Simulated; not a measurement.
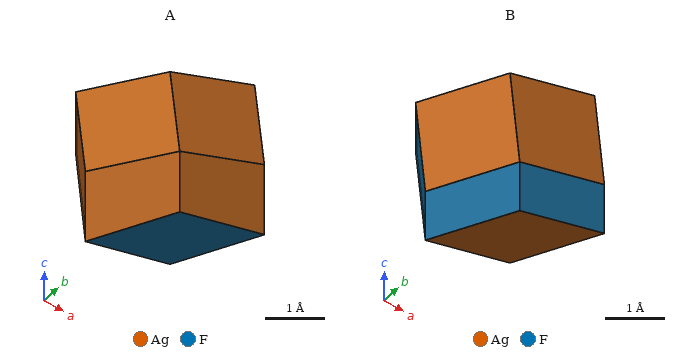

Computed Voronoi cells of the 2 sites of this structure, drawn to one scale and in one orientation; each face has the colour of the neighbour behind it.

Ag2F, space group P-3m1 (No. 164), a = 3.062 Å, b = 3.062 Å, c = 5.797 Å, α = 90.00°, β = 90.00°, γ = 120.00°

```csv
site,Wyckoff,x,y,z
Ag,2d,0.6667,0.3333,0.3078
F,1a,0.0000,0.0000,0.0000
```

Origin: coordinates from a relaxation at fixed volume with the program, DFT PBE+D3(BJ), scalar-relativistic, plane waves, PAW.

**Which cell belongs to which site?**

A is Ag (12 faces above 1 % of the solid angle, 16.3 Å³, mostly facing Ag); B is F (12 faces above 1 % of the solid angle, 14.5 Å³, mostly facing Ag).

Cost: the PBE+D3(BJ) fixed-volume relaxation behind this (3 atoms in its input) took 40 s of wall time on one thread (processor not recorded). The program was a development build.
